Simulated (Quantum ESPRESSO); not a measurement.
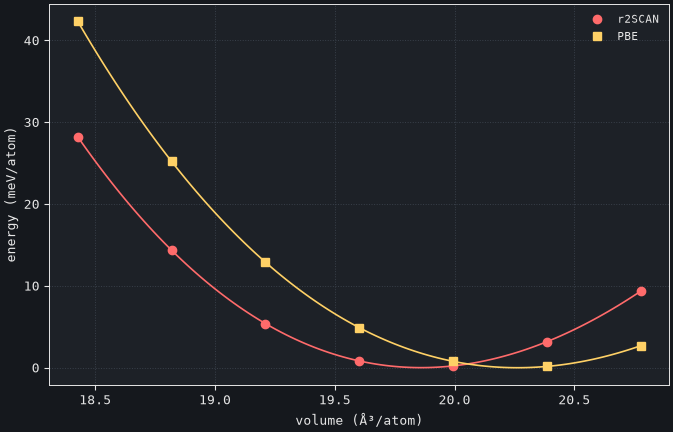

The plot gives the computed energy against volume, with one curve for each functional, for ZnS (space group P6_3mc).

Computed with Quantum ESPRESSO 7.5: plane-wave DFT, no spin polarisation; energies at scaled volumes of the given cell, shape and fractions fixed, counted from the fit's minimum, third-order Birch-Murnaghan fit. All runs: no spin polarisation.

- occupations: Fermi–Dirac
- smearing width: 0.05 eV

Settings that differ: r2SCAN: density cutoff 3810 eV, wave cutoff 952 eV, k mesh 4×4×3, potentials SG15-PBE-1.2; PBE: density cutoff 5990 eV, wave cutoff 748 eV, k mesh 8×8×5, potentials SSSP-1.3-efficiency-PBE.

Give the values behind the plot as a table.

r2SCAN:
```csv
volume (Å³/atom),energy (meV/atom)
18.43,28.24
18.82,14.37
19.21,5.38
19.60,0.81
19.99,0.22
20.39,3.19
20.78,9.39
```

PBE:
```csv
volume (Å³/atom),energy (meV/atom)
18.43,42.35
18.82,25.21
19.21,12.89
19.60,4.89
19.99,0.77
20.39,0.16
20.78,2.70
```

Caveats: coarse k mesh (r2SCAN); potentials made for another functional (r2SCAN); shape and atomic fractions are frozen while scaling, which makes layered, chain and framework solids too stiff.

Wall time of the runs with 4 atoms in the input: PBE single point (7 runs), 23 to 25 s each; r2SCAN single point (7 runs), 1.7 to 2 min each; PBE equation of state, 2.8 min; r2SCAN equation of state, 13 min. They ran on 2 MPI ranks of AMD EPYC 9R45 (Zen 5). The times give a sense of scale, and aren't a controlled comparison. The hosts were shared with other jobs.
